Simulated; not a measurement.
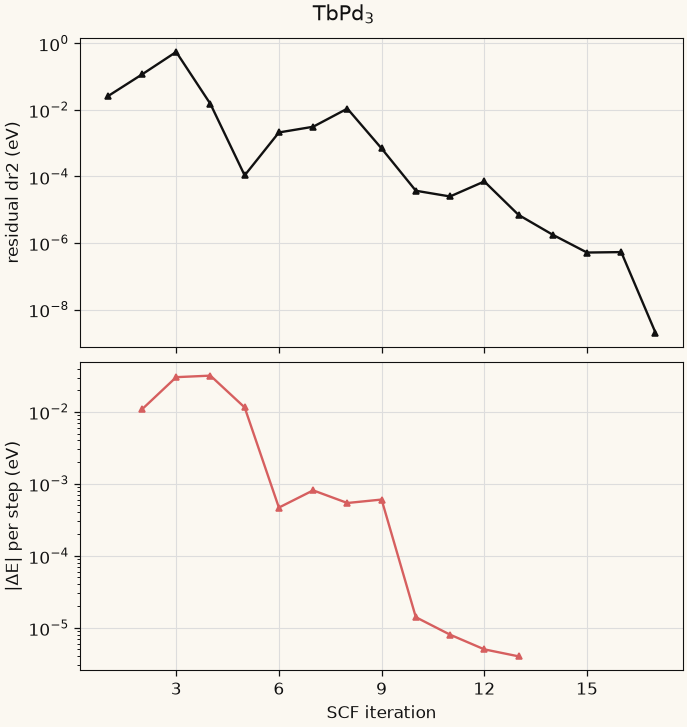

Plot: SCF iterations of a calculation: density residual dr2, step-to-step change of the Harris–Foulkes energy. TbPd3 (Pm-3m, 4 atoms in the cell); the program, DFT, PBE, all-electron PAW with datasets made for the crystal, scalar-relativistic; cutoff 280 eV, 10×10×10 k-mesh, Fermi–Dirac smearing of 0.08 eV, collinear spins. The run starts from the density of an earlier run. Energy differences below 3 × 10⁻⁶ eV aren't drawn. dr2 is the charge part; the magnetisation has a residual of its own.

It converged, after 17 iterations. The residual falls unevenly and jumps up by a factor of two or more 5 times on the way down, most sharply at step 6 (by a factor of about 20). The state reached needn't be the lowest one. The residual starts near 0.03 and ends near 2 × 10⁻⁹ eV.

Time and hardware: the run behind this (4 atoms in its input) took 5.5 min of wall time on one thread (processor not recorded). The program was a development build.
